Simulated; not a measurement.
**What a change does: single-point calculation on TiCo**

System: TiCo (Pm-3m, 4 atoms in the cell).
Method of the first run: DFT PBE, scalar-relativistic, plane waves, PAW, spin-polarised.

The structure derives from a Materials Project entry. Text and figures count atoms from 1; the logs count them from 0 in places.

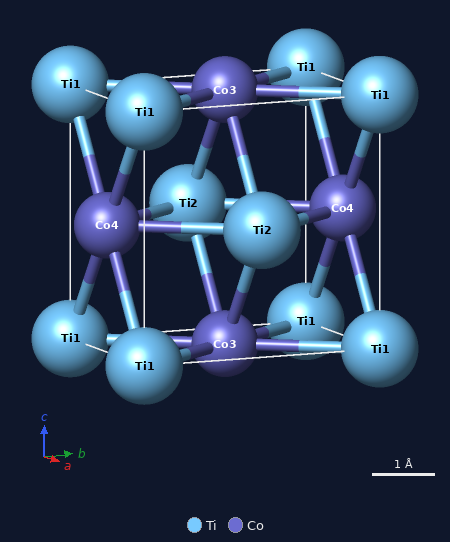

Fig. 1: The input geometry (ball-and-stick view of the cell of the calculation, seen slightly off an axis; atoms are numbered from 1 in the order of the input). Near neighbours in the crystal (not all of them lie inside the picture): Ti has 8 Co at 2.59 Å; Co has 8 Ti at 2.59 Å.

**Input file, the first run**
```yaml
crystal:
  lattice:
    - [2.9855872933, 0.0, 0.0]
    - [0.0, 4.2222580418, 0.0]
    - [0.0, 0.0, 4.2222580418]
  atoms:
    - { symbol: Ti, position: [0.0, 0.0, 0.0] }
    - { symbol: Ti, position: [0.0, 0.5, 0.5] }
    - { symbol: Co, position: [0.5, 0.5, 1.0], spin: 1.09 }
    - { symbol: Co, position: [0.5, 1.0, 0.5], spin: 1.09 }
basis:
  ecutwfc: 420
kpoints:
  mp_grid: { grid: [12, 8, 8] }
hamiltonian:
  xc: pbe
scf:
  occupations: { method: gaussian, width: 0.1 }
output:
  forces: true
  stress: true
  eigenvalues: true
  populations: true
magnetization:
  spin_polarized: true
```

Command:
```bash
dft run input.yaml --threads 2 --pin off --max-ram 5120MiB --backend cpu --events-out ev --progress --plain --runs-dir out
```

Hardware: 2 threads of Intel Xeon @ 2.70GHz, 189 GiB of memory available, shared host.

**Output, shortened to warnings, some set-up lines, iterations and results (the first run)**
```
Basis set: ecut = 420 eV, 1021 PW (Γ), exchange–correlation on 40×60×60 points (8 copies of the dense FFT grid, shifted against one another)
Symmetry: 32 space group operations
k-points: 105 of 768
Initial density: superposition of atomic densities (chi_scale 0.1, normalization cell)
[...]
SCF iter   1: F=—  HF=-15252.561850 eV  |F-HF|=—  |Δ(HF+E_count)|=         —  Δρ=5.61e-2 (↑4.03e-2 ↓5.61e-2)  dr2=3.07e0  dr2_m=1.28e-1  M=1.845 μB ∫|m|=2.353 μB  β_m=0.30  …
SCF iter   2: F=—  HF=-15251.679482 eV  |F-HF|=—  |Δ(HF+E_count)|=   8.82e-1  Δρ=2.97e-2 (↑2.52e-2 ↓2.97e-2)  dr2=1.49e0  dr2_m=7.10e-2  M=1.835 μB ∫|m|=2.349 μB  β_m=0.40  …
SCF iter   3: F=—  HF=-15252.452246 eV  |F-HF|=—  |Δ(HF+E_count)|=   7.73e-1  Δρ=1.83e-2 (↑1.54e-2 ↓1.83e-2)  dr2=6.53e-1  dr2_m=2.54e-2  M=1.811 μB ∫|m|=2.326 μB  β_m=0.67  …
SCF iter   4: F=—  HF=-15253.218663 eV  |F-HF|=—  |Δ(HF+E_count)|=   7.66e-1  Δρ=1.60e-2 (↑1.05e-2 ↓1.60e-2)  dr2=3.98e-1  dr2_m=4.29e-3  M=1.758 μB ∫|m|=2.215 μB  β_m=0.76  …
SCF iter   5: F=—  HF=-15253.246613 eV  |F-HF|=—  |Δ(HF+E_count)|=   2.80e-2  Δρ=4.53e-3 (↑4.53e-3 ↓2.89e-3)  dr2=1.26e-2  dr2_m=4.51e-4  M=1.744 μB ∫|m|=2.160 μB  β_m=0.83  …
SCF iter   6: F=—  HF=-15253.256304 eV  |F-HF|=—  |Δ(HF+E_count)|=   9.69e-3  Δρ=4.29e-3 (↑3.49e-3 ↓4.29e-3)  dr2=1.84e-2  dr2_m=1.16e-4  M=1.760 μB ∫|m|=2.177 μB  β_m=0.83  …
SCF iter   7: F=—  HF=-15253.256460 eV  |F-HF|=—  |Δ(HF+E_count)|=   1.56e-4  Δρ=4.50e-4 (↑3.41e-4 ↓4.50e-4)  dr2=2.16e-4  dr2_m=7.52e-6  M=1.765 μB ∫|m|=2.183 μB  β_m=0.91  …
SCF iter   8: F=—  HF=-15253.256557 eV  |F-HF|=—  |Δ(HF+E_count)|=   9.71e-5  Δρ=1.21e-4 (↑1.21e-4 ↓1.11e-4)  dr2=3.79e-6  dr2_m=5.03e-6  M=1.767 μB ∫|m|=2.186 μB  β_m=0.96  …
SCF iter   9: F=—  HF=-15253.256560 eV  |F-HF|=—  |Δ(HF+E_count)|=   2.93e-6  Δρ=1.79e-4 (↑6.15e-5 ↓1.79e-4)  dr2=2.17e-5  dr2_m=1.75e-6  M=1.767 μB ∫|m|=2.187 μB  β_m=0.96  …
SCF iter  10: F=—  HF=-15253.256561 eV  |F-HF|=—  |Δ(HF+E_count)|=   1.42e-6  Δρ=2.08e-5 (↑1.08e-5 ↓2.08e-5)  dr2=4.02e-7  dr2_m=2.34e-8  M=1.767 μB ∫|m|=2.188 μB  β_m=0.93  …
SCF iter  11: F=—  HF=-15253.256561 eV  |F-HF|=—  |Δ(HF+E_count)|=   1.85e-8  Δρ=3.49e-6 (↑3.49e-6 ↓2.08e-6)  dr2=1.75e-9  dr2_m=3.31e-9  M=1.767 μB ∫|m|=2.188 μB  β_m=0.97  …
SCF iter  12: F=-15253.256561 eV  HF=-15253.256561 eV  |F-HF|=1.02e-8  |Δ(HF+E_count)|=   1.90e-9  Δρ=3.91e-6 (↑1.04e-6 ↓3.91e-6)  dr2=1.15e-8  dr2_m=1.04e-9  M=1.767 μB …
SCF 1 converged in 12 iterations: F = -15253.256561 eV  dr2 = 1.15e-8
SCF converged after 12 iterations
Magnetization: 1.7673 μB (29.8836 up, 28.1164 down)
Absolute magnetization: 2.1992 μB (∫|ρ↑−ρ↓|, with the PAW one-centre terms)
Spin contamination: 0.1454 ħ² per cell (⟨S²⟩ above its minimum at these occupations)
Per-site moments (μB) at R_I (Å): [(-0.027447366721805987, 1.0665577069950365), (-0.027447366721806015, 1.0665577069950365), (0.9819114647622907, 1.0665577069950365), (0.981911464762291, 1.0665577069950365)]
Free energy (F): -15253.256561 eV
Harris-Foulkes:  -15253.256561 eV  (|F-HF|=1.02e-8)
Internal energy: -15253.240663 eV  (E = F + TS)
E sigma→0 (E₀):  -15253.248612 eV
Entropy (-TS):   -0.015899 eV (-3.975 meV/atom)
Fermi energy:    16.680630 eV
--- Per-component energies (eV) ---
  E_band       = -809.544591
  E_kinetic    = 1458.404088
  E_local      = -7764.215085  (includes V_loc(G=0)·N_el)
  E_nonlocal   = 919.646261
  E_hartree    = 3277.180520
  E_xc         = -515.381908
  E_vxc        = -657.489572  (∫ρ·V_xc dr)
  E_paw        = -5125.460078  (= ΣΔE_a)
  E_vpaw       = -1320.259320  (= ΣTr[D̂ρ^β])
  E_aug_tail   = 0.000349  (compensation charges beyond the density's cutoff)
  E_ewald      = -7503.414810
  E_smearing   = -0.015899  (= −TS)
  E_closure    = 0.000000  (closes the sum)
  Σ components = -15253.256561   (vs F -15253.256561, Δ=0.00e0)
--- Forces (eV/Å), atoms counted from 1 ---
  atom   1  Ti     0.00000000    -0.00000000    -0.00000000
  atom   2  Ti     0.00000000     0.00000000     0.00000000
  atom   3  Co     0.00000000     0.00000000    -0.00000000
  atom   4  Co     0.00000000    -0.00000000    -0.00000000
  max |Σ_I F_I| component: 7.65e-29 eV/Å
--- Stress (GPa, compression-positive) ---
       -0.352966      -0.000000      -0.000000
       -0.000000       0.097679       0.000000
        0.000000       0.000000       0.097679
  P = ⅓ Tr σ = -0.0525 GPa (-0.525 kbar)
--- Löwdin populations: 4 sites ---
  site symbol       q [e]    m [muB]
     0     Ti     11.8314    -0.0400
     1     Ti     11.8314    -0.0400
     2     Co     16.8088     0.9675
     3     Co     16.8088     0.9675
  spilling = 0.012408 (of n_electrons = 58.000000)
```

For the second run the input was changed thus:
```diff
-    - { symbol: Co, position: [0.5, 0.5, 1.0], spin: 1.09 }
-    - { symbol: Co, position: [0.5, 1.0, 0.5], spin: 1.09 }
+    - { symbol: Co, position: [0.5, 0.5, 1.0], spin: 1.08 }
+    - { symbol: Co, position: [0.5, 1.0, 0.5], spin: 1.08 }
-  mp_grid: { grid: [12, 8, 8] }
+  mp_grid: { grid: [21, 12, 16] }
```

What does this change do to the results?

With the same functional and potentials, the second run lies 0.17 meV per atom higher (other lines of the input change too). The SCF takes 13 iterations against 12. The irreducible k-points go from 105 to 693. On the same kind of shared host the second run took about 5.8 times as long.

**Output, shortened to warnings, some set-up lines, iterations and results (the second run)**
```
Warning: crystal.symmetry: narrowed to the stabiliser of the k-point mesh — unitary ops 32 → 16; excluded 16 operations that carry a point of the 21×12×16 mesh (shift [0, 0, 0]) off the mesh (the run samples exactly the mesh kpoints.mp_grid names, as under crystal.symmetry.detect: false, and its converged state has the mesh's symmetry, not the crystal's; ε∞, the Born charges and the force …
Basis set: ecut = 420 eV, 1021 PW (Γ), exchange–correlation on 40×60×60 points (8 copies of the dense FFT grid, shifted against one another)
Symmetry: 16 space group operations
k-points: 693 of 4032
Initial density: superposition of atomic densities (chi_scale 0.1, normalization cell)
[...]
SCF iter   1: F=—  HF=-15252.560263 eV  |F-HF|=—  |Δ(HF+E_count)|=         —  Δρ=5.69e-2 (↑3.95e-2 ↓5.69e-2)  dr2=3.07e0  dr2_m=1.34e-1  M=1.859 μB ∫|m|=2.347 μB  β_m=0.30  …
SCF iter   2: F=—  HF=-15251.674890 eV  |F-HF|=—  |Δ(HF+E_count)|=   8.85e-1  Δρ=2.98e-2 (↑2.53e-2 ↓2.98e-2)  dr2=1.48e0  dr2_m=7.63e-2  M=1.854 μB ∫|m|=2.347 μB  β_m=0.40  …
SCF iter   3: F=—  HF=-15252.451107 eV  |F-HF|=—  |Δ(HF+E_count)|=   7.76e-1  Δρ=1.82e-2 (↑1.57e-2 ↓1.82e-2)  dr2=6.63e-1  dr2_m=2.61e-2  M=1.818 μB ∫|m|=2.324 μB  β_m=0.68  …
SCF iter   4: F=—  HF=-15253.221129 eV  |F-HF|=—  |Δ(HF+E_count)|=   7.70e-1  Δρ=1.55e-2 (↑1.06e-2 ↓1.55e-2)  dr2=3.83e-1  dr2_m=3.60e-3  M=1.757 μB ∫|m|=2.223 μB  β_m=0.77  …
SCF iter   5: F=—  HF=-15253.245387 eV  |F-HF|=—  |Δ(HF+E_count)|=   2.43e-2  Δρ=4.93e-3 (↑4.93e-3 ↓3.58e-3)  dr2=1.84e-2  dr2_m=2.86e-4  M=1.737 μB ∫|m|=2.172 μB  β_m=0.84  …
SCF iter   6: F=—  HF=-15253.255690 eV  |F-HF|=—  |Δ(HF+E_count)|=   1.03e-2  Δρ=4.08e-3 (↑3.56e-3 ↓4.08e-3)  dr2=1.77e-2  dr2_m=4.92e-5  M=1.749 μB ∫|m|=2.188 μB  β_m=0.92  …
SCF iter   7: F=—  HF=-15253.255842 eV  |F-HF|=—  |Δ(HF+E_count)|=   1.53e-4  Δρ=2.26e-4 (↑2.10e-4 ↓2.26e-4)  dr2=7.54e-5  dr2_m=1.67e-6  M=1.753 μB ∫|m|=2.196 μB  β_m=0.96  …
SCF iter   8: F=—  HF=-15253.255896 eV  |F-HF|=—  |Δ(HF+E_count)|=   5.36e-5  Δρ=1.16e-4 (↑1.16e-4 ↓1.00e-4)  dr2=3.75e-6  dr2_m=4.38e-6  M=1.754 μB ∫|m|=2.198 μB  β_m=0.98  …
SCF iter   9: F=—  HF=-15253.255896 eV  |F-HF|=—  |Δ(HF+E_count)|=   3.73e-7  Δρ=2.05e-4 (↑7.39e-5 ↓2.05e-4)  dr2=3.06e-5  dr2_m=2.15e-6  M=1.754 μB ∫|m|=2.200 μB  β_m=0.98  …
SCF iter  10: F=—  HF=-15253.255897 eV  |F-HF|=—  |Δ(HF+E_count)|=   1.47e-6  Δρ=6.79e-5 (↑3.81e-5 ↓6.79e-5)  dr2=4.93e-6  dr2_m=1.22e-7  M=1.754 μB ∫|m|=2.202 μB  β_m=0.95  …
SCF iter  11: F=—  HF=-15253.255897 eV  |F-HF|=—  |Δ(HF+E_count)|=   7.11e-8  Δρ=1.64e-5 (↑1.39e-5 ↓1.64e-5)  dr2=3.92e-7  dr2_m=1.81e-9  M=1.754 μB ∫|m|=2.201 μB  β_m=0.78  …
SCF iter  12: F=—  HF=-15253.255897 eV  |F-HF|=—  |Δ(HF+E_count)|=   5.54e-9  Δρ=1.57e-6 (↑1.57e-6 ↓1.32e-6)  dr2=2.53e-9  dr2_m=1.32e-10  M=1.754 μB ∫|m|=2.201 μB  β_m=0.88  …
SCF iter  13: F=-15253.255897 eV  HF=-15253.255897 eV  |F-HF|=6.73e-10  |Δ(HF+E_count)|=  2.07e-10  Δρ=9.43e-7 (↑4.98e-7 ↓9.43e-7)  dr2=7.75e-10  dr2_m=2.80e-11  M=1.754 μB …
SCF 1 converged in 13 iterations: F = -15253.255897 eV  dr2 = 7.75e-10
SCF converged after 13 iterations
Magnetization: 1.7538 μB (29.8769 up, 28.1231 down)
Absolute magnetization: 2.2114 μB (∫|ρ↑−ρ↓|, with the PAW one-centre terms)
Spin contamination: 0.1472 ħ² per cell (⟨S²⟩ above its minimum at these occupations)
Per-site moments (μB) at R_I (Å): [(-0.03428767044221871, 1.0665577069950365), (-0.03428767044221877, 1.0665577069950365), (0.9819643056221458, 1.0665577069950365), (0.9819643056221462, 1.0665577069950365)]
Free energy (F): -15253.255897 eV
Harris-Foulkes:  -15253.255897 eV  (|F-HF|=6.73e-10)
Internal energy: -15253.239968 eV  (E = F + TS)
E sigma→0 (E₀):  -15253.247933 eV
Entropy (-TS):   -0.015929 eV (-3.982 meV/atom)
Fermi energy:    16.663624 eV
--- Per-component energies (eV) ---
  E_band       = -809.655542
  E_kinetic    = 1458.364831
  E_local      = -7764.013216  (includes V_loc(G=0)·N_el)
  E_nonlocal   = 919.583752
  E_hartree    = 3277.032800
  E_xc         = -515.385497
  E_vxc        = -657.494207  (∫ρ·V_xc dr)
  E_paw        = -5125.408178  (= ΣΔE_a)
  E_vpaw       = -1320.164802  (= ΣTr[D̂ρ^β])
  E_aug_tail   = 0.000349  (compensation charges beyond the density's cutoff)
  E_ewald      = -7503.414810
  E_smearing   = -0.015929  (= −TS)
  E_closure    = 0.000000  (closes the sum)
  Σ components = -15253.255897   (vs F -15253.255897, Δ=0.00e0)
--- Forces (eV/Å), atoms counted from 1 ---
  atom   1  Ti    -0.00000000    -0.00000000     0.00000000
  atom   2  Ti    -0.00000000    -0.00000000    -0.00000000
  atom   3  Co     0.00000000     0.00000000     0.00000000
  atom   4  Co     0.00000000    -0.00000000     0.00000000
  max |Σ_I F_I| component: 2.45e-29 eV/Å
--- Stress (GPa, compression-positive) ---
       -0.057987      -0.000000       0.000000
        0.000000      -0.031150       0.000000
        0.000000       0.000000      -0.011221
  P = ⅓ Tr σ = -0.0335 GPa (-0.335 kbar)
--- Löwdin populations: 4 sites ---
  site symbol       q [e]    m [muB]
     0     Ti     11.8308    -0.0483
     1     Ti     11.8308    -0.0483
     2     Co     16.8079     0.9670
     3     Co     16.8079     0.9670
  spilling = 0.012460 (of n_electrons = 58.000000)
```

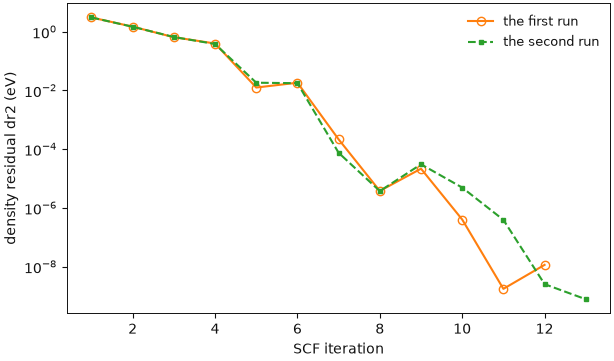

Fig. 2: Convergence of the two runs: density residual dr2 against the SCF iteration. The first run takes 12 iterations in all, and the second run takes 13.

**The two runs side by side**

| quantity | the first run | the second run |
| --- | --- | --- |
| outcome | converged | converged |
| free energy per atom (eV) | −3813.3141 | −3813.3140 |
| energy per atom, smearing taken to zero (eV) | −3813.3122 | −3813.3120 |
| gap on the mesh (eV) | 0.00 | 0.00 |
| net moment of the cell (μB) | 1.77 | 1.75 |
| absolute moment of the cell (μB) | 2.20 | 2.21 |
| pressure (GPa) | −0.05 | −0.03 |
| largest force (eV/Å) | 0.000 | 0.000 |
| SCF iterations | 12 | 13 |
| irreducible k-points | 105 | 693 |
| plane waves at Γ | 1021 | 1021 |
| wall time (shared host) | 31 s | 3 min |

For the second run: Warnings: the k-point mesh lowers the symmetry that the run can use.
